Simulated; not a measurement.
# Geometry relaxation, with input and output: Ta$_{16}$HN$_{16}$ (part 3 of 3)

The same run, continued: Ta$_{16}$HN$_{16}$ (defect cell, 33 atoms in the cell); DFT PBEsol, scalar-relativistic, plane waves, PAW, no spin polarisation; cutoff 420 eV, 5×5×5 k-mesh, Gaussian smearing of 0.1 eV. The structure derives from an entry of the Crystallography Open Database. It belongs to a series of runs on one base structure; here: H interstitial, charge +0, atoms relaxed at the host's cell.

Output, continued
```
--- Relaxed structure (5 steps of the walk, 5 accepted, 0 SCFs on fresh bases) ---
  F+E_penalty+E_count = -163009.89791969 eV   max|allowed force component| = 4.169e-3 eV/Å
  atoms:
    - { symbol: Ta, position: [0.50023592648743, 0.499712343212601, 0.0012569112998140144] }
    - { symbol: Ta, position: [0.6263605985137041, 0.8766394816109868, 0.0003252311283339738] }
    - { symbol: Ta, position: [0.12484054905532088, 0.37512353690068784, 0.0011405504860871642] }
    - { symbol: Ta, position: [0.2494407762549018, 0.7505464375952671, 0.0012609692642285102] }
    - { symbol: Ta, position: [0.3737908490487309, 0.12688301803075794, -0.0011899946451981486] }
    - { symbol: Ta, position: [0.7498708680041355, 0.25088022183109016, 0.00267739993167872] }
    - { symbol: Ta, position: [0.8766036678384219, 0.6240767770864544, -0.0011843602253507732] }
    - { symbol: Ta, position: [0.0005843280538985812, 0.00013557707358669772, 0.0026743240651409777] }
    - { symbol: Ta, position: [0.2514994636469941, 0.25215315518446274, 0.5013889916799218] }
    - { symbol: Ta, position: [0.3740069013245624, 0.6242917270468131, 0.49977804744078513] }
    - { symbol: Ta, position: [0.878057662753899, 0.1283339233700108, 0.5022205937159173] }
    - { symbol: Ta, position: [0.0018509315849250252, 0.5017665777820184, 0.50138238555753] }
    - { symbol: Ta, position: [0.12268487317861093, 0.8737990263647532, 0.49869894558274946] }
    - { symbol: Ta, position: [0.4990254233403454, 0.002528771618491854, 0.5034212719561717] }
    - { symbol: Ta, position: [0.623516685594381, 0.3729688721568101, 0.4987009831184005] }
    - { symbol: Ta, position: [0.7522431447912366, 0.7493193482627871, 0.5034179164623008] }
    - { symbol: N, position: [0.5834744429304972, 0.3336129890056914, 0.7515742412632997] }
    - { symbol: N, position: [0.7093071163745038, 0.7077305320065953, 0.7503915220807477] }
    - { symbol: N, position: [0.2069204145407979, 0.20994597428908068, 0.7494675819041372] }
    - { symbol: N, position: [0.334923305616703, 0.585210280901376, 0.7519374464680354] }
    - { symbol: N, position: [0.45745495007480574, 0.9595920334022212, 0.7503980895619518] }
    - { symbol: N, position: [0.8379639151189571, 0.08823993439368383, 0.7615921707513814] }
    - { symbol: N, position: [0.959661442175519, 0.4571997294966289, 0.7494656357586698] }
    - { symbol: N, position: [0.08332321090227784, 0.8337543932988986, 0.7515618611627292] }
    - { symbol: N, position: [0.16828819210708607, 0.9172201052806285, 0.25225817966377384] }
    - { symbol: N, position: [0.29031136361530574, 0.29149523291903395, 0.24964300663215255] }
    - { symbol: N, position: [0.7939342571311092, 0.7863300754030674, 0.24135638714364502] }
    - { symbol: N, position: [0.917222186929821, 0.16750232653088495, 0.25187475829377015] }
    - { symbol: N, position: [0.041215448716653544, 0.5405975858940198, 0.24965034082226478] }
    - { symbol: N, position: [0.40871374315781417, 0.659001889763712, 0.24418621185111936] }
    - { symbol: N, position: [0.5360542488617193, 0.044212432724607634, 0.24135792973387604] }
    - { symbol: N, position: [0.6669290188838591, 0.4185633827276071, 0.2522474047151745] }
    - { symbol: H, position: [0.6540272343910727, 0.904311753334686, 0.39131576537476204] }
```

Trajectory as extended XYZ (Å, eV, eV/Å), 3 of the 5 frames kept, from step=1 to step=5
```
33
Lattice="-7.2237 -2.5024 0.0000 -1.4447 7.5071 0.0000 4.3342 -2.5024 -5.8608" Properties=species:S:1:pos:R:3:forces:R:3 step=1 energy=-163008.38582
Ta   -4.3342    2.5024    0.0000    0.0926   0.0113   0.1196
Ta   -5.7789    5.0047    0.0000   -0.1032   0.0173   0.1904
Ta   -1.4447    2.5024    0.0000    0.1452   0.0084   0.1486
Ta   -2.8895    5.0047    0.0000    0.0764  -0.0447   0.1020
Ta   -2.8895    0.0000    0.0000   -0.0060  -0.0342   0.0908
Ta   -5.7789    0.0000    0.0000   -0.1237   0.0517   0.2823
Ta   -7.2237    2.5024    0.0000    0.1204  -0.0648   0.1002
Ta    0.0000    0.0000    0.0000   -0.0870   0.0605   0.3762
Ta    0.0000    0.0000   -2.9304   -0.2166   0.2072  -0.0402
Ta   -1.4447    2.5024   -2.9304    0.4472  -0.1534  -0.1835
Ta   -4.3799   -2.5391   -2.8592   -0.6291   1.0913  -3.8750
Ta    1.4447    2.5024   -2.9304   -0.1415  -0.0399  -0.0595
Ta    0.0000    5.0047   -2.9304    0.1933  -0.2027  -0.2456
Ta   -1.3742   -2.4658   -2.8853   -0.6672  -0.3274  -2.3364
Ta   -2.8895    0.0000   -2.9304   -0.0185  -0.1159  -0.2529
Ta   -4.3212    2.4700   -2.8738    0.1055   0.3520  -2.2220
N    -1.4447   -0.8341   -4.3956    0.1463   0.0955  -0.1622
N    -2.8895    1.6682   -4.3956    0.0215  -0.0395   0.0483
N     1.4447   -0.8341   -4.3956   -0.1817  -0.1385  -0.3140
N     0.0000    1.6682   -4.3956    0.0110   0.0017  -0.0346
N    -1.4447    4.1706   -4.3956    0.0430   0.0109  -0.0427
N    -2.8895   -3.3365   -4.3956   -0.0412  -0.0083  -0.5354
N    -4.3342   -0.8341   -4.3956   -0.0609   0.0923  -0.1453
N     1.4447    4.1706   -4.3956    0.0816  -0.1004   0.0823
N    -1.4447    5.8388   -1.4652    0.1570   0.1246   0.2396
N    -1.4447    0.8341   -1.4652   -0.0525  -0.0359   0.0413
N    -5.7586    3.3882   -1.5768   -1.1573  -1.8278   3.0928
N    -5.7789   -1.6682   -1.4652   -0.1551   0.0115   0.1272
N     0.0000    3.3365   -1.4652    0.1163   0.0077   0.0514
N    -2.8248    3.3754   -1.5707   -0.0178  -0.8867   2.4049
N    -2.9718   -1.7672   -1.6109    1.4852   2.6235   3.3232
N    -4.3342    0.8341   -1.4652    0.0597  -0.0802   0.0891
H    -4.3266    4.2460   -2.1909    0.3570  -0.6673  -0.4610
33
Lattice="-7.2237 -2.5024 0.0000 -1.4447 7.5071 0.0000 4.3342 -2.5024 -5.8608" Properties=species:S:1:pos:R:3:forces:R:3 step=3 energy=-163009.89112
Ta   -4.3264    2.4981   -0.0081   -0.0506  -0.0393  -0.0332
Ta   -5.7911    5.0123    0.0001   -0.0015   0.0164  -0.0999
Ta   -1.4387    2.4990   -0.0054   -0.0181   0.0498  -0.0633
Ta   -2.8799    5.0082   -0.0077    0.0053  -0.0178  -0.0338
Ta   -2.8887    0.0178    0.0078   -0.0159  -0.0001  -0.0610
Ta   -5.7673    0.0014   -0.0156   -0.0191  -0.0320  -0.0321
Ta   -7.2386    2.4955    0.0068    0.0204   0.0017  -0.0472
Ta    0.0077   -0.0079   -0.0159   -0.0057   0.0239  -0.0293
Ta   -0.0097    0.0107   -2.9409    0.0331  -0.0514   0.0472
Ta   -1.4332    2.4959   -2.9314   -0.0674   0.0778   0.0810
Ta   -4.3510   -2.4930   -2.9460    0.0546   0.0026   0.0529
Ta    1.4364    2.5091   -2.9398   -0.0017  -0.0203   0.0379
Ta    0.0095    5.0017   -2.9241    0.0497   0.0413   0.0376
Ta   -1.4268   -2.4879   -2.9539   -0.0779  -0.0722   0.0829
Ta   -2.8812   -0.0058   -2.9249   -0.0034  -0.0456   0.0599
Ta   -4.3345    2.4843   -2.9533   -0.0096   0.0758   0.0794
N    -1.4407   -0.8353   -4.4053    0.0234  -0.0021  -0.0325
N    -2.8936    1.6611   -4.3949    0.0050  -0.0009  -0.0554
N     1.4481   -0.8242   -4.3931    0.0160   0.0827   0.0008
N    -0.0030    1.6737   -4.4070   -0.0107  -0.0040  -0.0208
N    -1.4405    4.1775   -4.3954    0.0137   0.0308  -0.0467
N    -2.8835   -3.3392   -4.4590    0.0418  -0.0089  -0.0249
N    -4.3400   -0.8398   -4.3923   -0.0571  -0.0584  -0.0198
N     1.4508    4.1722   -4.4034    0.0006  -0.0340  -0.0337
N    -1.4469    5.8340   -1.4800   -0.0142  -0.0027   0.0039
N    -1.4381    0.8360   -1.4632    0.0253   0.0018   0.0155
N    -5.8238    3.3151   -1.4221   -0.0299  -0.0424   0.0968
N    -5.7784   -1.6674   -1.4813    0.0261  -0.0044   0.0668
N     0.0029    3.3308   -1.4631    0.0161  -0.0047   0.0108
N    -2.8463    3.3157   -1.4368    0.0368  -0.0355   0.0698
N    -2.8937   -1.6178   -1.4206    0.0340   0.0678   0.0801
N    -4.3269    0.8420   -1.4780   -0.0273   0.0058  -0.0065
H    -4.3344    4.1735   -2.2624    0.0082  -0.0013  -0.1824
33
Lattice="-7.2237 -2.5024 0.0000 -1.4447 7.5071 0.0000 4.3342 -2.5024 -5.8608" Properties=species:S:1:pos:R:3:forces:R:3 step=5 energy=-163009.89792
Ta   -4.3300    2.4965   -0.0074   -0.0026   0.0009  -0.0010
Ta   -5.7897    5.0128   -0.0019    0.0040  -0.0020  -0.0012
Ta   -1.4388    2.5008   -0.0067    0.0009  -0.0003  -0.0001
Ta   -2.8807    5.0070   -0.0074   -0.0004  -0.0006  -0.0002
Ta   -2.8886    0.0201    0.0070   -0.0010   0.0002  -0.0009
Ta   -5.7677    0.0002   -0.0157    0.0009   0.0010  -0.0017
Ta   -7.2390    2.4944    0.0069   -0.0006   0.0006  -0.0002
Ta    0.0072   -0.0071   -0.0157   -0.0020   0.0000  -0.0021
Ta   -0.0079    0.0089   -2.9385    0.0015  -0.0010   0.0023
Ta   -1.4375    2.5001   -2.9291   -0.0017   0.0010   0.0001
Ta   -4.3515   -2.4905   -2.9434   -0.0026   0.0021  -0.0010
Ta    1.4348    2.5075   -2.9385    0.0000  -0.0001   0.0015
Ta    0.0128    5.0047   -2.9228    0.0017  -0.0008   0.0007
Ta   -1.4265   -2.4895   -2.9504   -0.0026  -0.0005  -0.0013
Ta   -2.8814   -0.0083   -2.9228    0.0014  -0.0013   0.0011
Ta   -4.3346    2.4831   -2.9504   -0.0010   0.0009  -0.0013
N    -1.4393   -0.8363   -4.4048   -0.0005   0.0004   0.0013
N    -2.8939    1.6603   -4.3979   -0.0002  -0.0002  -0.0009
N     1.4503   -0.8171   -4.3925    0.0008   0.0006   0.0004
N    -0.0058    1.6735   -4.4070    0.0006  -0.0004   0.0010
N    -1.4385    4.1812   -4.3979    0.0003   0.0006  -0.0006
N    -2.8798   -3.3402   -4.4635    0.0014  -0.0004  -0.0042
N    -4.3445   -0.8446   -4.3925   -0.0002  -0.0008   0.0001
N     1.4510    4.1699   -4.4048   -0.0005  -0.0001   0.0009
N    -1.4475    5.8333   -1.4784    0.0018   0.0011   0.0019
N    -1.4362    0.8371   -1.4631   -0.0002  -0.0008  -0.0009
N    -5.8251    3.3124   -1.4145    0.0012   0.0008   0.0005
N    -5.7760   -1.6680   -1.4762   -0.0009   0.0006   0.0011
N     0.0033    3.3304   -1.4631    0.0006   0.0007  -0.0006
N    -2.8461    3.3134   -1.4311   -0.0011   0.0006   0.0018
N    -2.8901   -1.6135   -1.4145   -0.0001  -0.0004   0.0005
N    -4.3291    0.8421   -1.4784   -0.0001  -0.0020   0.0014
H    -4.3349    4.1729   -2.2934    0.0012  -0.0003   0.0014
```

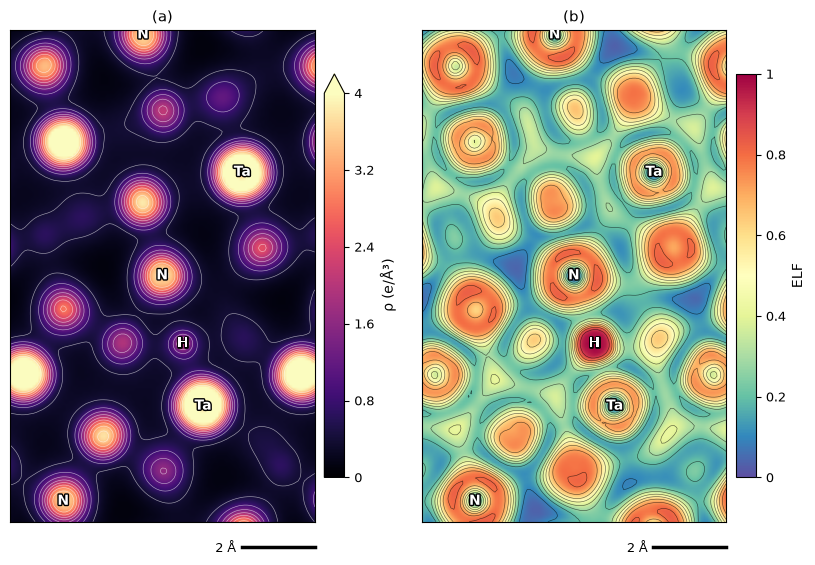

**Figure 1.** (a) valence charge density (pseudo); (b) electron localisation function on the (011) plane of the calculation cell. The section cuts through Ta, N and H sites. Ta–H (1.81 Å): ρ is about 1.1 e/Å³ halfway, with its minimum of 0.62 e/Å³ about 1.2 Å from Ta; the ELF climbs to about 1 towards the hydrogen, as it does in any bond to H. Away from the nuclei the density in this plane falls to 0.09 e/Å³ at its lowest. The strong features right at Ta lie inside the PAW spheres (semicore, d or f shells) and say nothing about bonding. In a PAW calculation such maps are meaningful between the atoms, not at the nuclei.

Key numbers

```json
{"quantity": "outcome", "value": "converged"}
{"quantity": "electrons treated", "value": "289"}
{"quantity": "free energy", "value": "−163009.8979 eV"}
{"quantity": "Fermi energy", "value": "20.581 eV"}
{"quantity": "gap on the k-point mesh", "value": "none (metallic)"}
{"quantity": "final volume", "value": "339.01 Å³"}
{"quantity": "largest force (length of the vector) at the end", "value": "0.005 eV/Å"}
{"quantity": "wall time", "value": "6 min (CPU time 24 min)"}
{"quantity": "peak memory", "value": "3.5 GiB"}
```

Spin–orbit coupling is left out, which matters for Ta. The cell holds an odd number of electrons but the run has no spin polarisation.

Hardware used: 4 threads of Intel Xeon 6975P-C (Granite Rapids). The machine was shared, and the program was a development build.
